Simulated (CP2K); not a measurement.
## TiPbO₃: geometry relaxation (part 5 of 5)

The same run, continued: TiPbO₃ (5 atoms in the cell); DFT, PBE, Gaussian and plane waves, basis DZVP-MOLOPT-SR-GTH, GTH potentials (CP2K 2026.2); 5×5×5 k-mesh. The structure derives from an entry of the Crystallography Open Database. The geometry comes from this level: r2SCAN.

Geometry of the input (Å; fractional positions):
```
3.8426  0.0000  0.0000
0.0000  3.8426  0.0000
0.0000  -0.0000  4.4829
Ti 0.5000  0.5000  0.5225
Pb -0.0000  0.0000  -0.0260
O  0.5000  0.5000  0.1341
O  0.5000  0.0000  0.6253
O  0.0000  0.5000  0.6253
```

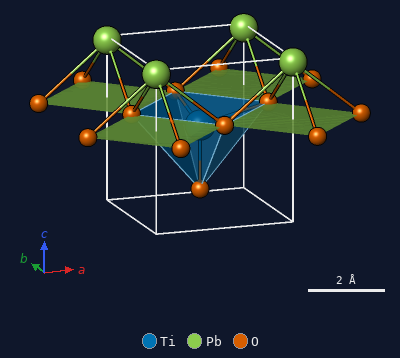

Fig. 1: The starting structure (polyhedral view of the cell of the calculation, seen slightly off an axis; polyhedra are completed across the faces of the cell).

## Remarks

Spin–orbit coupling is left out, which matters for Pb.

Run time: the PBE relaxation behind this (5 atoms in its input) took 8.6 min of wall time on 2 threads of Intel Xeon 6975P-C (Granite Rapids). The command was `cp2k.psmp -i run.inp`. The host was shared with other jobs.
